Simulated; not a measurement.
**WS2: a failed or faulty run and its cure**

System: WS2 (Amm2, 3 atoms in the cell, total charge +6).
Method of the first run: DFT, PBEsol, plane waves, PAW, no spin polarisation.

The structure derives from a Materials Project entry. Some settings of this run were made unusual or wrong on purpose. Text and figures count atoms from 1; the logs count them from 0 in places.

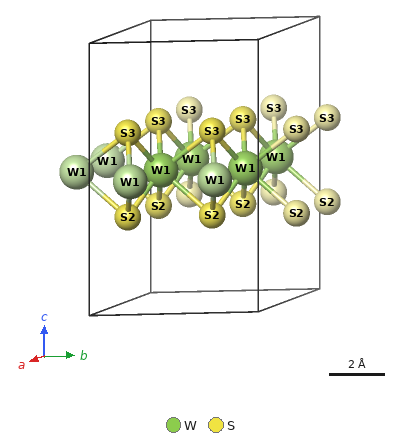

The input geometry (ball-and-stick view of the 2 × 2 repeat of the cell, with the vacuum cut short, seen slightly off an axis; neighbours outside the cell are drawn fainter; atoms are numbered from 1 in the order of the input).

## Input, the first run
```yaml
crystal:
  lattice:
    - [3.1457762248, 0.0, 0.0]
    - [-1.5728881124, 2.7243221253, 0.0]
    - [0.0, 0.0, 16.9534210846]
  atoms:
    - { symbol: W, position: [0.2966269545, 0.593253909, 0.0] }
    - { symbol: S, position: [0.6666666667, 0.3333333333, 0.9075761491] }
    - { symbol: S, position: [0.6666666667, 0.3333333333, 0.0924238509] }
basis:
  ecutwfc: 420
kpoints:
  mp_grid: { grid: [12, 12, 2] }
hamiltonian:
  xc: pbesol
scf:
  occupations: { method: gaussian, width: 0.05 }
  max_iter: 75
output:
  forces: true
  eigenvalues: true
  stress: true
total_charge: 6
```

Launched with:
```bash
dft run input.yaml --threads 2 --pin off --max-ram 5120MiB --backend cpu --events-out ev --progress --plain --runs-dir out
```

Hardware: 2 threads of Arm Neoverse V1, 24 GiB of memory available, shared host.

## Output, shortened to warnings, some set-up lines, iterations and results (the first run)
```
Basis set: ecut = 420 eV, 2841 PW (Γ), exchange–correlation on 48×48×240 points (8 copies of the dense FFT grid, shifted against one another)
Symmetry: 4 space group operations
k-points: 86 of 288 (time reversal used)
Initial density: superposition of atomic densities (neutral atoms scaled as one to the charged cell's electrons: chi_scale 0, normalization atom), corrected by the library's trained network
[...]
SCF iter   1: F=—  HF=-12022.625404 eV  |F-HF|=—  |Δ(HF+E_count)|=         —  Δρ=4.04e-1  dr2=5.63e2  ethr=1.77e-3  ⟨swp⟩=32.2  Hψ=27339  notcnv=0
SCF iter   2: F=—  HF=-11872.271862 eV  |F-HF|=—  |Δ(HF+E_count)|=    1.50e2  Δρ=2.68e-1  dr2=1.78e2  ethr=1.77e-3  ⟨swp⟩=14.7  Hψ=14031  notcnv=0  defer=268
SCF iter   3: F=—  HF=-11814.914213 eV  |F-HF|=—  |Δ(HF+E_count)|=    5.74e1  Δρ=7.37e-2  dr2=1.37e1  ethr=1.77e-3  ⟨swp⟩=15.1  Hψ=12033  notcnv=0  defer=180
SCF iter   4: F=—  HF=-11809.350094 eV  |F-HF|=—  |Δ(HF+E_count)|=    5.56e0  Δρ=2.61e-2  dr2=1.74e0  ethr=1.77e-3  ⟨swp⟩=11.2  Hψ=8062  notcnv=0  defer=165
SCF iter   5: F=—  HF=-11809.006815 eV  |F-HF|=—  |Δ(HF+E_count)|=   3.43e-1  Δρ=6.56e-3  dr2=1.28e-1  ethr=1.77e-3  ⟨swp⟩=8.5  Hψ=4893  notcnv=0  defer=62
[... 5 lines ...]
SCF iter  11: F=—  HF=-11808.984655 eV  |F-HF|=—  |Δ(HF+E_count)|=   5.95e-6  Δρ=2.90e-5  dr2=2.89e-6  ethr=1.28e-7  ⟨swp⟩=3.1  Hψ=2225  notcnv=0  defer=14
SCF iter  12: F=—  HF=-11808.984656 eV  |F-HF|=—  |Δ(HF+E_count)|=   1.06e-6  Δρ=1.60e-5  dr2=7.47e-7  ethr=1.44e-8  ⟨swp⟩=5.8  Hψ=3847  notcnv=0  defer=12
SCF iter  13: F=—  HF=-11808.984656 eV  |F-HF|=—  |Δ(HF+E_count)|=   1.67e-7  Δρ=7.91e-6  dr2=2.08e-7  ethr=3.74e-9  ⟨swp⟩=2.7  Hψ=2009  notcnv=0  defer=11
SCF iter  14: F=-11808.984656 eV  HF=-11808.984656 eV  |F-HF|=1.63e-8  |Δ(HF+E_count)|=   5.08e-9  Δρ=2.28e-6  dr2=1.93e-8  ethr=5.00e-10  ⟨swp⟩=31.9  Hψ=22785  notcnv=0
SCF 1 converged in 14 iterations: F = -11808.984656 eV  dr2 = 1.93e-8
SCF converged after 14 iterations
Free energy (F): -11808.984656 eV
Harris-Foulkes:  -11808.984656 eV  (|F-HF|=1.63e-8)
Internal energy: -11808.981137 eV  (E = F + TS)
E sigma→0 (E₀):  -11808.982897 eV
Entropy (-TS):   -0.003519 eV (-1.173 meV/atom)
Fermi energy:    -77.825983 eV
--- Per-component energies (eV) ---
  E_band       = -1985.079635
  E_kinetic    = 556.379204
  E_local      = -10619.033320  (includes V_loc(G=0)·N_el)
  E_nonlocal   = 46.211159
  E_hartree    = 4244.645709
  E_xc         = -389.076724
  E_vxc        = -325.449409  (∫ρ·V_xc dr)
  E_paw        = -9598.462139  (= ΣΔE_a)
  E_vpaw       = -132.488317  (= ΣTr[D̂ρ^β])
  E_aug_tail   = -0.000054  (compensation charges beyond the density's cutoff)
  E_ewald      = 3950.009336
  E_core_change = 0.345691  (= ΣΔE_core)
  E_smearing   = -0.003519  (= −TS)
  E_closure    = 0.000000  (closes the sum)
  E_deformation_potential = 39.191955  (in the stress; not in F)
  Σ components = -11808.984656   (vs F -11808.984656, Δ=0.00e0)
--- Forces (eV/Å), atoms counted from 1 ---
  atom   1  W      0.00000000     0.33119490     0.00000000
  atom   2  S      0.00000000    -0.16560969   -53.33666365
  atom   3  S      0.00000000    -0.16560969    53.33666365
  max |Σ_I F_I| component: 2.45e-5 eV/Å
--- Stress (GPa, compression-positive) ---
      216.673286       0.000000       0.000000
        0.000000     215.007236       0.000000
        0.000000       0.000000    -310.486969
  P = ⅓ Tr σ = 40.3979 GPa (403.979 kbar)
```

### Diagnose this run and give a change of the input that cures it.

This input holds a deliberate fault: a charge that the system can't hold (`total_charge`). So large a charge makes the cell unphysical, and its energy depends on the uniform background. The run converged all the same; its numbers are those of the faulty input and shouldn't be used.

A run of the same system that converges differs from this input as follows (lines with − go, lines with + come):
```diff
-  max_iter: 75
-total_charge: 6
```

## Output, shortened to warnings, some set-up lines, iterations and results (the second run)
```
Basis set: ecut = 420 eV, 2841 PW (Γ), exchange–correlation on 48×48×240 points (8 copies of the dense FFT grid, shifted against one another)
Symmetry: 4 space group operations
k-points: 86 of 288 (time reversal used)
Initial density: superposition of atomic densities (neutral atoms: chi_scale 0, normalization atom), corrected by the library's trained network
[...]
SCF iter   1: F=—  HF=-12028.646032 eV  |F-HF|=—  |Δ(HF+E_count)|=         —  Δρ=5.70e-3  dr2=1.17e-1  ethr=1.77e-3  ⟨swp⟩=9.4  Hψ=10713  notcnv=0
SCF iter   2: F=—  HF=-12028.697643 eV  |F-HF|=—  |Δ(HF+E_count)|=   5.16e-2  Δρ=8.70e-3  dr2=4.18e-1  ethr=4.51e-4  ⟨swp⟩=3.6  Hψ=3794  notcnv=0  recentre
SCF iter   3: F=—  HF=-12028.631351 eV  |F-HF|=—  |Δ(HF+E_count)|=   6.63e-2  Δρ=2.09e-3  dr2=4.74e-3  ethr=4.51e-4  ⟨swp⟩=3.0  Hψ=2722  notcnv=0
SCF iter   4: F=—  HF=-12028.634238 eV  |F-HF|=—  |Δ(HF+E_count)|=   2.89e-3  Δρ=3.72e-4  dr2=1.26e-4  ethr=1.82e-5  ⟨swp⟩=2.2  Hψ=2801  notcnv=0
SCF iter   5: F=—  HF=-12028.634321 eV  |F-HF|=—  |Δ(HF+E_count)|=   8.33e-5  Δρ=1.18e-4  dr2=8.01e-6  ethr=4.83e-7  ⟨swp⟩=2.8  Hψ=2973  notcnv=0
SCF iter   6: F=—  HF=-12028.634298 eV  |F-HF|=—  |Δ(HF+E_count)|=   2.32e-5  Δρ=1.94e-5  dr2=5.26e-7  ethr=3.08e-8  ⟨swp⟩=2.2  Hψ=2584  notcnv=0
SCF iter   7: F=-12028.634298 eV  HF=-12028.634298 eV  |F-HF|=9.62e-9  |Δ(HF+E_count)|=   4.21e-8  Δρ=4.83e-6  dr2=2.40e-8  ethr=3.85e-10  ⟨swp⟩=9.3  Hψ=8635  notcnv=0
SCF 1 converged in 7 iterations: F = -12028.634298 eV  dr2 = 2.40e-8
SCF converged after 7 iterations
Free energy (F): -12028.634298 eV
Harris-Foulkes:  -12028.634298 eV  (|F-HF|=9.62e-9)
Internal energy: -12028.634298 eV  (E = F + TS)
E sigma→0 (E₀):  -12028.634298 eV
Fermi energy:    1.357551 eV
--- Per-component energies (eV) ---
  E_band       = -463.943323
  E_kinetic    = 667.851973
  E_local      = -12648.160259  (includes V_loc(G=0)·N_el)
  E_nonlocal   = 60.570261
  E_hartree    = 6004.192063
  E_xc         = -458.803052
  E_vxc        = -415.066025  (∫ρ·V_xc dr)
  E_paw        = -9604.640256  (= ΣΔE_a)
  E_vpaw       = -137.518520  (= ΣTr[D̂ρ^β])
  E_aug_tail   = -0.000054  (compensation charges beyond the density's cutoff)
  E_ewald      = 3950.009336
  E_core_change = 0.345691  (= ΣΔE_core)
  E_smearing   = -0.000000  (= −TS)
  E_closure    = 0.000000  (closes the sum)
  Σ components = -12028.634298   (vs F -12028.634298, Δ=0.00e0)
--- Forces (eV/Å), atoms counted from 1 ---
  atom   1  W      0.00000000     4.05741005     0.00000000
  atom   2  S      0.00000000    -2.02871947    -0.47907517
  atom   3  S      0.00000000    -2.02871947     0.47907517
  max |Σ_I F_I| component: 2.89e-5 eV/Å
--- Stress (GPa, compression-positive) ---
        2.352696       0.000000       0.000000
        0.000000      -1.128589       0.000000
        0.000000       0.000000       1.655531
  P = ⅓ Tr σ = 0.9599 GPa (9.599 kbar)
```

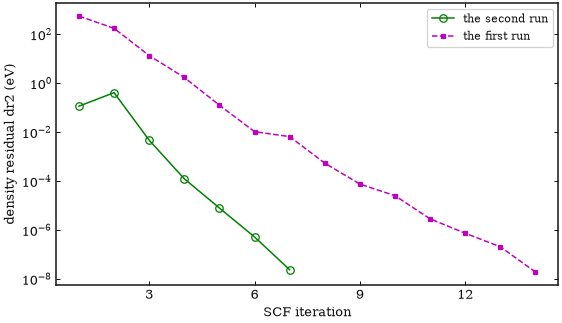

Convergence of the two runs: density residual dr2 against the SCF iteration. The second run takes 7 iterations in all, and the first run takes 14.

## The two runs side by side

| quantity | the first run | the second run |
| --- | --- | --- |
| outcome | converged | converged |
| free energy per atom (eV) | −3936.3282 | −4009.5448 |
| energy per atom, smearing taken to zero (eV) | −3936.3276 | −4009.5448 |
| gap on the mesh (eV) | 0.00 | 1.76 |
| pressure (GPa) | 40.40 | 0.96 |
| largest force (eV/Å) | 53.337 | 4.057 |
| SCF iterations | 14 | 7 |
| irreducible k-points | 86 | 86 |
| plane waves at Γ | 2841 | 2841 |
| wall time (shared host) | 22 s | 9.6 s |

The total energies belong to different systems, so their difference says nothing on which is more stable or more accurate. A gap of 1.76 eV opens on the mesh, where the first run has none. The pressure goes from 40.40 to 0.96 GPa. The largest force goes from 53.337 to 4.057 eV/Å. A charged cell is computed with a uniform neutralising background, so its energy and pressure depend on the cell and aren't those of a real crystal. The SCF takes 7 iterations against 14. On the same kind of shared host the second run took about 0.44 times as long.

Notes on the second run: Spin–orbit coupling is left out, which matters for W.
